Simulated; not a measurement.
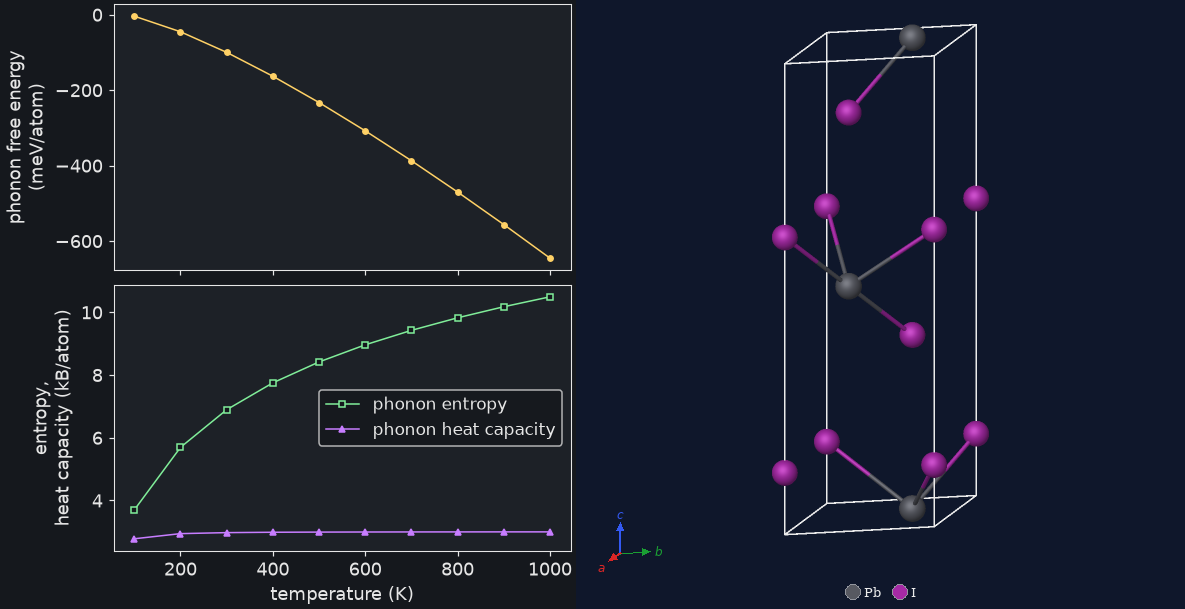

**Figure.** Phonon free energy, phonon entropy and phonon heat capacity against temperature for PbI₂, space group P6_3mc (No. 186). The conventional cell is drawn beside the plot.

The phonon free energy falls from −4 meV/atom at temperature 100 K to −645 meV/atom at 1000 K. The phonon entropy rises from 3.698 kB/atom at temperature 100 K to 10.491 kB/atom at 1000 K. The phonon heat capacity rises from 2.777 kB/atom at temperature 100 K to 2.997 kB/atom at 1000 K. The zero point phonon energy is 11.7 meV/atom.

How it was computed, with an electronic-structure code: plane-wave density functional theory, PAW datasets, Gaussian smearing 0.05 eV: harmonic lattice thermodynamics at fixed volume from displacements in the supercell given; kB is Boltzmann's constant. Level: PBEsol, no spin polarisation.

PAW set soft_2; wave cutoff 420 eV; symmetry use detected; k mesh of unit cell 6×6×2; supercell (2, 2, 1).

The given structure:
```xyz
6
Lattice="4.5392 0.0000 0.0000 -2.2696 3.9311 0.0000 0.0000 0.0000 14.1951" Properties=species:S:1:pos:R:3 pbc="T T T"
Pb    0.0000    2.6207    0.0001
Pb    2.2696    1.3104    7.0977
I     0.0000    2.6207    5.2341
I     2.2696    1.3104   12.3317
I     0.0000    0.0000    8.9609
I     0.0000    0.0000    1.8633
```

Input of the run:
```
crystal:
  lattice:
    - [4.5392096546, 0.0, 0.0]
    - [-2.2696048273, 3.9310708739, 0.0]
    - [0.0, 0.0, 14.1951338202]
  atoms:
    - { symbol: Pb, position: [0.3333333333, 0.6666666667, 9.8194e-06] }
    - { symbol: Pb, position: [0.6666666667, 0.3333333333, 0.5000098194] }
    - { symbol: I, position: [0.3333333333, 0.6666666667, 0.3687277251] }
    - { symbol: I, position: [0.6666666667, 0.3333333333, 0.8687277251] }
    - { symbol: I, position: [0.0, 0.0, 0.6312624555] }
    - { symbol: I, position: [0.0, 0.0, 0.1312624555] }
basis:
  ecutwfc: 420
  ecutrho_ratio: 4
kpoints:
  mp_grid: { grid: [6, 6, 2] }
hamiltonian:
  xc: pbesol
scf:
  occupations: { method: gaussian, width: 0.05 }
output: {}
phonons:
  method: fd
  supercell: [2, 2, 1]
  qpath:
    path:
      - [[0.0, 0.0, 0.0], [0.5, 0.0, 0.0], [0.33333333, 0.33333333, 0.0], [0.0, 0.0, 0.0], [0.0, 0.0, 0.5], [0.5, 0.0, 0.5], [0.33333333, 0.33333333, 0.5], [0.0, 0.0, 0.5]]
      - [[0.5, 0.0, 0.5], [0.5, 0.0, 0.0]]
      - [[0.33333333, 0.33333333, 0.5], [0.33333333, 0.33333333, 0.0]]
    npoints: 6
  temperatures: { t_min: 0, t_max: 1000, t_step: 100 }
```

Run as:
```bash
dft run input.yaml --threads 4 --pin off --max-ram 7168MiB --backend cpu --events-out ev --progress --plain --runs-dir out
```

Time and hardware: the PBEsol phonon run behind this needed 2.6 min of wall time on 4 threads of Intel Xeon 6975P-C (Granite Rapids), with a peak memory of 4.7 GiB. The host was shared, so the time is rough. The program was a development build.
